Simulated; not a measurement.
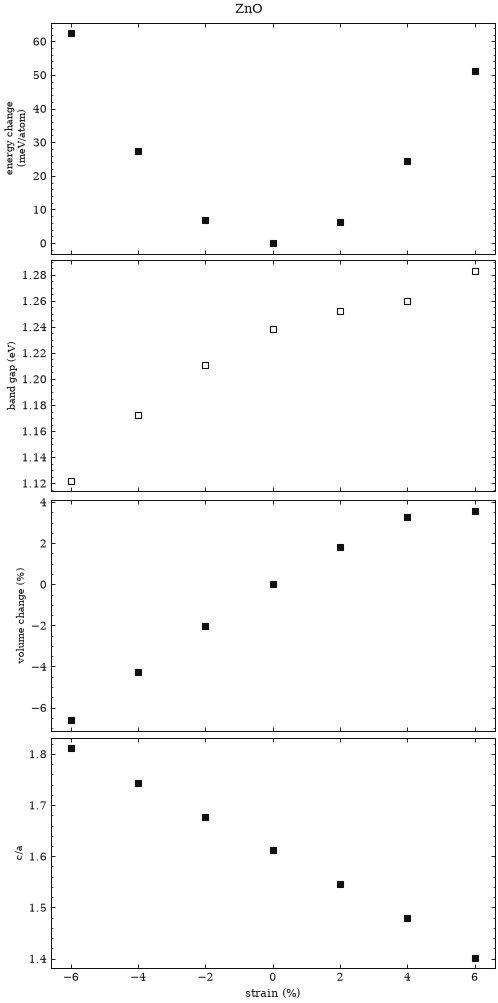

Computed with an electronic-structure code: energy, stress and cell of a relaxed crystal along a series of strains, atoms and what the cell freedom names relaxed within the symmetry; plane waves with PAW datasets, Γ-centred k mesh; energies extrapolated to zero smearing. Level: r2SCAN, no spin polarisation.

```
       setting                      value
   wave cutoff                     500 eV
        k mesh                    12×12×6
   occupations                   Gaussian
smearing width                    0.02 eV
   strain kind    biaxial in the ab plane
  cell freedom  length and tilt of c free
```

Cell as given: a = 3.235 Å, b = 3.235 Å, c = 5.212 Å, α = 90.00°, β = 90.00°, γ = 120.00°; 4 atoms.

**Figure.** Energy change, band gap, volume change and c/a against strain for ZnO, space group P6_3mc (No. 186).

The energy rises on both sides of the starting structure, which is therefore the lowest of these points. The energy change is 62.37 meV/atom at strain −6 % and 51.10 meV/atom at 6 %; the lowest computed point is at strain 0 % (0.00 meV/atom). The band gap stays open and runs from 1.122 eV at strain −6 % to 1.283 eV at 6 %. The volume change rises from −6.62 % at strain −6 % to 3.59 % at 6 %. The c/a falls from 1.8116 at strain −6 % to 1.4014 at 6 %.

Wall-clock times with 4 atoms in the input: r2SCAN single point, 23 s; r2SCAN cell relaxation (6 runs), 1.7 to 3.3 min each. They ran on one thread of Intel Xeon Platinum 8259CL (Skylake/Cascade Lake). Each time covers all that its run computed. The hosts were shared with other jobs. The program was a development build.
